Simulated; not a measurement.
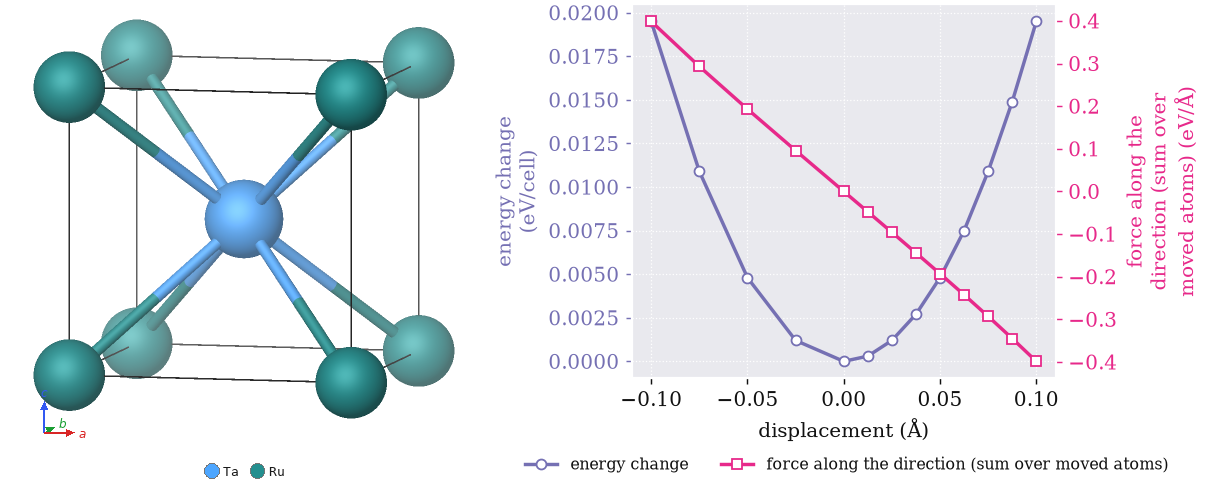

The picture above shows the energy change and force along the direction (sum over moved atoms) against displacement for TaRu, space group Pm-3m (No. 221). The cell is drawn beside the plot.

Starting cell:
```
CELL_PARAMETERS angstrom
3.18700 0.00000 0.00000
0.00000 3.18700 0.00000
0.00000 0.00000 3.18700
ATOMIC_POSITIONS crystal
Ta 0.50000 0.50000 0.50000
Ru 0.00000 0.00000 0.00000
```

Calculation: all atoms of one element of a crystal moved along a line, all else fixed, by plane-wave density functional theory with PAW datasets, free energies less that of the undisturbed cell; scalar-relativistic. Level: r2SCAN, no spin polarisation.

```csv
setting,value
wave cutoff,500 eV
k mesh,16×16×16
occupations,Gaussian
smearing width,0.15 eV
k shift,"(0, 0, 0) (mesh steps)"
start,as given
moved element,Ta
direction,"(0, 0, 1) (Cartesian unit vector)"
```

The points at displacement −0.075, −0.025, 0.05 and 0.1 follow from computed ones by symmetry.

Question: At which displacement is the energy change least?

Answer: The lowest computed point is at displacement 0.0000 Å (0.0000 eV/cell), and no other minimum shows.

Question: Read off the course of the force along the direction (sum over moved atoms).

Answer: It falls from 0.3986 eV/Å at displacement −0.1000 Å to −0.3986 eV/Å at 0.1000 Å, and changes sign near 0.000 Å.

Question: What does the calculation give for the harmonic force constant k (E = k x²/2 near the start)?

Answer: 3.83 eV/Å².

Caveats: reference crystal is not relaxed.

Time and hardware: 9 of the runs behind this (r2SCAN single point; inputs of 2 atoms) needed 6.6 s to 1.8 min of wall time each (median 94 s), on one thread of Intel Xeon Platinum 8488C (Sapphire Rapids) or Intel Xeon at 2.5 GHz (Skylake/Cascade Lake). Launch command: `dft run input.yaml --threads 1 --pin off --max-ram 2560MiB --backend cpu --events-out ev --progress --plain --runs-dir out`. The hosts were shared with other jobs. The program was a development build.
